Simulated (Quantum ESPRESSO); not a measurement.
# Energy of SnSb along an even scaling of the cell

System: SnSb (Fm-3m, 2 atoms in the cell).
Method: Kohn-Sham DFT of a periodic cell, PBE, SSSP 1.3 efficiency PBE, no spin polarisation (Quantum ESPRESSO 7.5).

The 7 runs differ only in the geometry, by an even scaling of the cell at fixed fractional positions. The structure derives from an entry of the Crystallography Open Database.

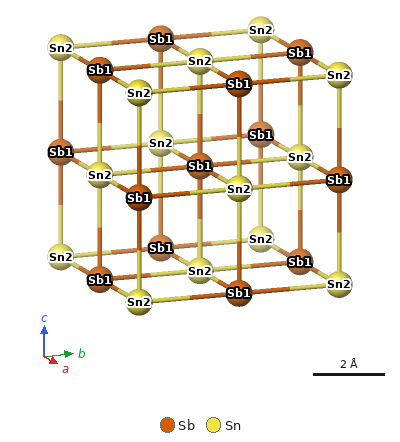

Figure 1. The structure of run 4 (ball-and-stick view of the cell 4 times as large as that of the calculation, set on its symmetry axes, seen slightly off an axis; atoms are numbered from 1 in the order of the input).

## The input of run 4
```
&CONTROL
  calculation = 'scf'
  prefix = 'pwscf'
  outdir = './tmp'
  pseudo_dir = './pseudo'
  tprnfor = .true.
  tstress = .true.
  disk_io = 'low'
/
&SYSTEM
  ibrav = 0
  nat = 2
  ntyp = 2
  ecutwfc = 60
  ecutrho = 480
  nbnd = 22
  occupations = 'smearing'
  smearing = 'fd'
  degauss = 0.00367493
/
&ELECTRONS
  conv_thr = 4d-10
  electron_maxstep = 120
  mixing_beta = 0.5
/
ATOMIC_SPECIES
Sb   121.7600 sb_pbe_v1.4.uspp.F.UPF
Sn   118.7100 Sn_pbe_v1.uspp.F.UPF
CELL_PARAMETERS angstrom
   0.0000000000    3.0650000000    3.0650000000
   3.0650000000    0.0000000000    3.0650000000
   3.0650000000    3.0650000000    0.0000000000
ATOMIC_POSITIONS crystal
Sb     0.5000000000    0.5000000000    0.5000000000
Sn     0.0000000000    0.0000000000    0.0000000000
K_POINTS automatic
8 8 8 0 0 0
```

## File pp_density.in of run 4
```
&INPUTPP
  prefix = 'pwscf'
  outdir = './tmp'
  filplot = 'density.dat'
  plot_num = 0
/
&PLOT
  nfile = 1
  filepp(1) = 'density.dat'
  iflag = 3
  output_format = 6
  fileout = 'density.cube'
/
```

## File pp_potential.in of run 4
```
&INPUTPP
  prefix = 'pwscf'
  outdir = './tmp'
  filplot = 'potential.dat'
  plot_num = 11
/
&PLOT
  nfile = 1
  filepp(1) = 'potential.dat'
  iflag = 3
  output_format = 6
  fileout = 'potential.cube'
/
```

Command:
```bash
OMP_NUM_THREADS=1 pw.x -in pw.in > pw.out
OMP_NUM_THREADS=1 pp.x -in pp_density.in > pp_density.out
OMP_NUM_THREADS=1 pp.x -in pp_potential.in > pp_potential.out
```

Run 6 has the same physical settings and fractional positions; its lattice vectors (Å) are:
```
   0.000000    3.105334    3.105334
   3.105334    0.000000    3.105334
   3.105334    3.105334    0.000000
```

## Results, with one run withheld

| run | volume per atom (Å³) | free energy per atom, from the lowest run given (meV) | pressure (GPa) |
| --- | --- | --- | --- |
| 1 | 27.066 | 42.79 | 5.80 |
| 2 | 27.642 | 24.71 | 4.22 |
| 3 | 28.217 | 11.94 | 2.83 |
| 4 | 28.793 | 3.88 | 1.60 |
| 5 | 29.369 | 0.00 | 0.50 |
| 6 | 29.945 | ? | ? |
| 7 | 30.521 | 2.96 | −1.33 |

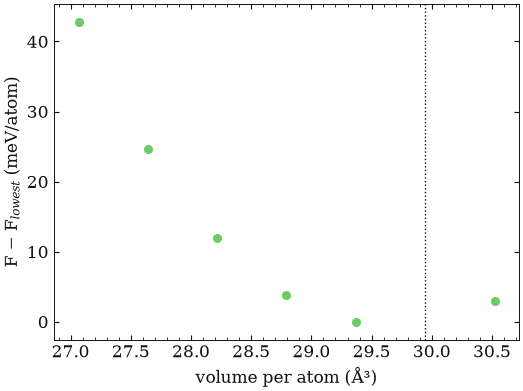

Figure 2. Free energy per atom of the runs given; the dotted line marks run 6.

What should run 6 give?

A cubic polynomial in V^(−2/3) (the Birch–Murnaghan form), fitted to the 6 runs given, misses them by at most 0.01 meV per atom. With x = V^(−2/3) − 0.10702 Å⁻², it reads F = 6.5719 + 5283.4 x + 9.9718e+05 x² + 5.2139e+06 x³ (meV per atom). At run 6 it gives −0.17 meV per atom, and the run itself gives −0.17. The slope of the fit gives a pressure −dF/dV of −0.43 GPa there, and the run prints −0.47 GPa. The fit has its minimum at 29.682 Å³ per atom, where V d²F/dV² gives 49.9 GPa: the bulk modulus at this level, since symmetry fixes the shape and the positions.

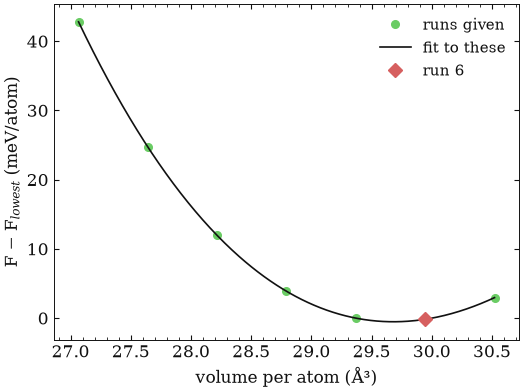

Figure 3. The fit and the withheld run.

## Some lines of the output (run 6)
```
[...]
     number of k points=    29  Fermi-Dirac smearing, width (Ry)=  0.0037
     total energy              =    -347.74476443 Ry
     total energy              =    -348.19075515 Ry
     total energy              =    -348.19266269 Ry
     total energy              =    -348.19290572 Ry
     total energy              =    -348.19292611 Ry
     total energy              =    -348.19292653 Ry
     total energy              =    -348.19292658 Ry
     total energy              =    -348.19292665 Ry
     the Fermi energy is     9.5008 ev
!    total energy              =    -348.19292665 Ry
     The total energy is F=E-TS. E is the sum of the following terms:
     Computing stress (Cartesian axis) and pressure
          total   stress  (Ry/bohr**3)                   (kbar)     P=       -4.67
```

Time and hardware: 7 timed runs behind this (PBE single point; inputs of 2 atoms) needed 29 to 44 s of wall time each (median 39 s), on one thread of Intel Xeon 6975P-C (Granite Rapids). The hosts were shared with other jobs, which can slow a run.
